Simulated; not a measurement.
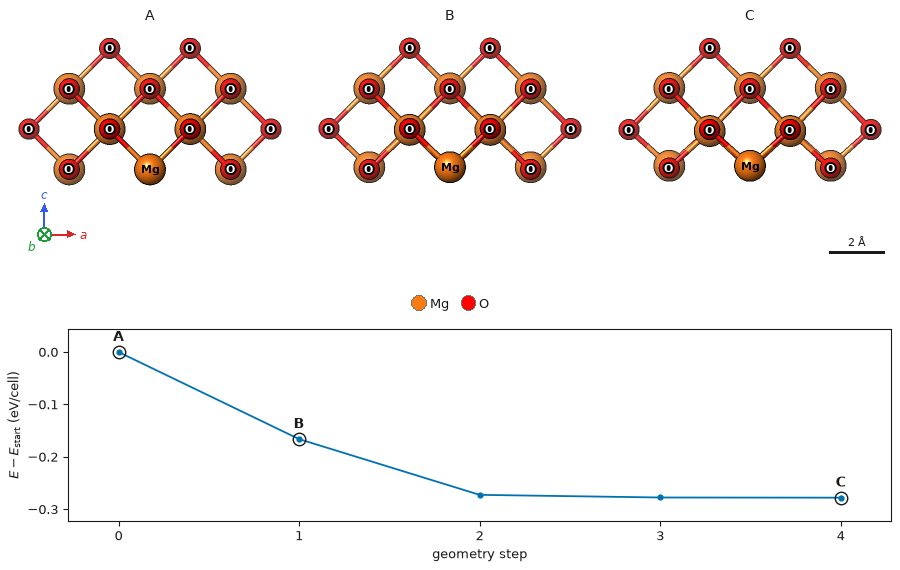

Frames of a relaxation of a slab of composition MgO (cut from the Fm-3m phase), marked on the history of the run. Style: ball-and-stick. Shown: the atoms within 5.0 Å of the atom that moves most (axes of the 3 × 1 repeat of the cell, outlined in the plane, without the vacuum), along the b axis.

Case: (1 1 0) slab, atoms relaxed. The slab is the (1 1 0) face of MgO.

Computed with DFT r2SCAN, scalar-relativistic, plane waves, PAW. Settings: plane-wave cutoff 500 eV; k-point mesh 9 × 6 × 1; occupations gaussian; smearing width 0.05 eV; no spin polarisation; dipole correction; atoms relaxed in a fixed cell; force threshold 0.02 eV/Å; at most 60 steps.

### What happens along the run?

The largest moves relative to the layer's centre, 0.13 Å, are those of Mg atoms. By element the largest moves are Mg 0.13 Å, O 0.05 Å. The lattice vectors keep their values. Among the contacts that change: Mg–O 2.102 → 1.999 Å, Mg–O 2.102 → 2.160 Å, Mg–O 2.102 → 2.135 Å, Mg–O 2.102 → 2.081 Å. Among the angles between lasting bonds that change: O–Mg–O 90.0° → 96.1°, Mg–O–Mg 90.0° → 96.1°, Mg–O–Mg 90.0° → 95.0°. The energy falls by 0.278 eV per cell of the calculation in 4 geometry steps. Largest force component: 1.3 eV/Å at the start, 0.016 eV/Å at the end. Cost: 4.8 min on 2 threads of Arm Neoverse V2, on a shared host, peak memory 1.5 GiB. From step 0 to 1: Mg atoms move most (0.08 Å), energy −0.166 eV per cell of the calculation. From step 1 to 4: Mg atoms move most (0.05 Å), energy −0.112 eV per cell of the calculation.
